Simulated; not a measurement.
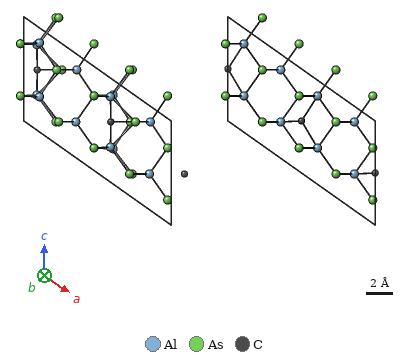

Two geometries of a defect cell of composition Al₈As₈C, drawn at one scale. One is the start of a relaxation, the other its converged end. A ball-and-stick model of the larger cell on standard axes (2 times the calculation's cell) (origin shifted), seen along the b axis.

The calculation used DFT PBEsol, scalar-relativistic, plane waves, PAW. Set-up: plane-wave cutoff 420 eV; k-point mesh 2 × 2 × 2; occupations gaussian; smearing width 0.02 eV; no spin polarisation; atoms relaxed in a fixed cell; force threshold 0.02 eV/Å; at most 60 steps.

Question: Which one is relaxed?

Answer: The left one is the relaxed one. Case: C interstitial, charge +0, atoms relaxed. After 9 accepted moves (10 points after the start) the energy has fallen by 1.062 eV per cell of the calculation. The largest force component goes from 0.63 to 0.012 eV/Å. 1 step only repeated the SCF at the same geometry. The largest move is that of the C atom, 1.03 Å along [1 0 1]. Largest moves by element: C 1.03 Å, As 0.27 Å, Al 0.25 Å. The cell stays as it was. Some distances before and after: Al–C 2.560 → 3.405 Å, As–C 2.654 → 1.902 Å, Al–C 2.420 → 1.943 Å, Al–C 2.292 → 1.943 Å. New near contacts form, among them: As–C (2.65 → 1.90 Å). Among the angles between lasting bonds that change: Al–C–Al 116.8° → 178.3°, As–Al–C 177.3° → 143.8°, As–Al–C 175.4° → 143.7°. The run may lie on a higher electronic state than the lowest, so the end point isn't shown to be the ground-state structure. Cost: 15 s on 4 threads of AMD EPYC 9R45 96-Core Processor (Zen 5) (shared host), peak memory 1.2 GiB.

Limits of the set-up: the k-point mesh may be coarse for a cell with partly filled bands; the periodic images lie only 8.0 Å apart, so the values are limited by the cell's size.
